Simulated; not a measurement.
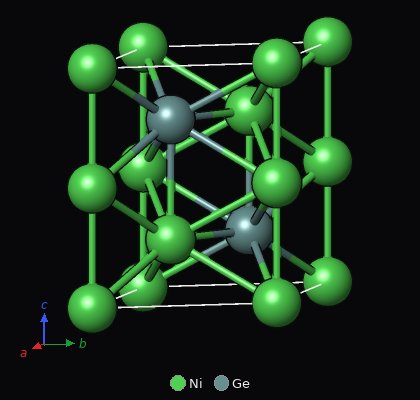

Ni2Ge, space group P6_3/mmc (No. 194), a = 4.028 Å, b = 4.028 Å, c = 5.101 Å, α = 90.00°, β = 90.00°, γ = 120.00°. Origin: the end point of a relaxation with DFT PBE, scalar-relativistic, plane waves, PAW. Forms under 0.4 % of the area are left out.

Question: Which faces does the BFDH rule predict for this crystal?

Answer: The forms computed, by share of the surface:

| form | faces | d (Å) | share of area (%) |
| --- | --- | --- | --- |
| {100} | 6 | 3.488 | 46.8 |
| {101} | 12 | 2.879 | 43.5 |
| {002} | 2 | 2.551 | 9.7 |

Widths along a, b and c stand as 1.00 : 1.00 : 1.18.

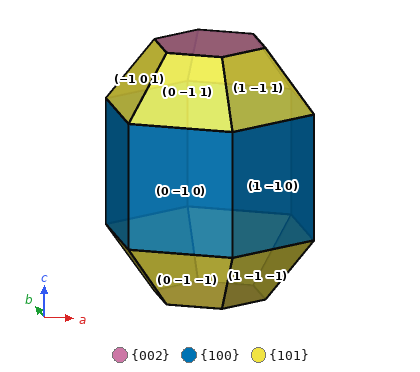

The computed shape, faces indexed. The rule is geometric and ignores bonding and growth conditions.

A run of the PBE cell relaxation behind this (6 atoms in its input) took 1.8 min on one thread of Intel Xeon Platinum 8375C (Ice Lake). The host was shared, and the program was a development build.
